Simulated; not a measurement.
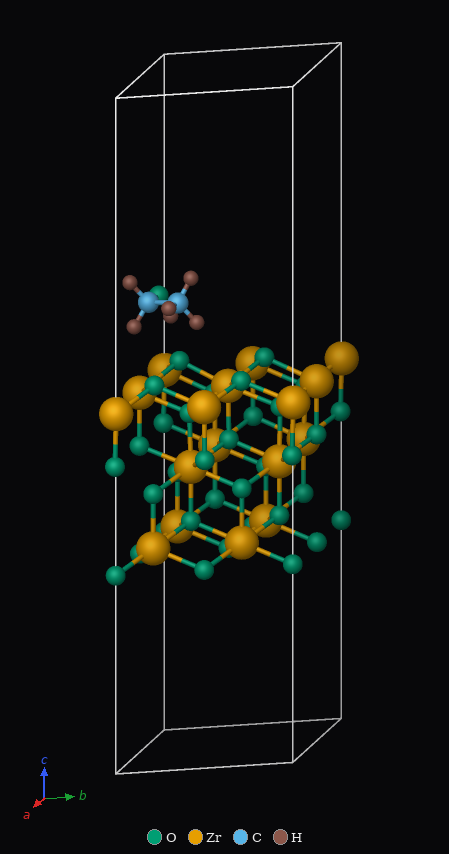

Structure drawing (ball-and-stick), viewed slightly off an axis. The outline marks the simulation cell. Finite groups of bonded atoms are drawn whole.

What structure is drawn here?

- The stoichiometry is Zr12H6C2O25.
- One cell contains 12 Zr, 6 H, 2 C, 25 O, 45 atoms in all.

Origin of the cell: a structure based on an entry of the Crystallography Open Database, from which, or from its relaxed cell, a slab was cut and an adsorbate added. The atoms were relaxed in a fixed cell with DFT PBE+D3(BJ), scalar-relativistic, plane waves, PAW, but for 16 held in place.

Some atoms or directions were held in place while the rest relaxed, and force components of up to 0.9 eV/Å remain.

Time and hardware: the PBE+D3(BJ) relaxation behind this (45 atoms in its input) took 6.3 min on 4 threads of Intel Xeon 6975P-C (Granite Rapids), with a peak memory of 4.7 GiB. The host was shared, so the time is rough. The program was a development build.
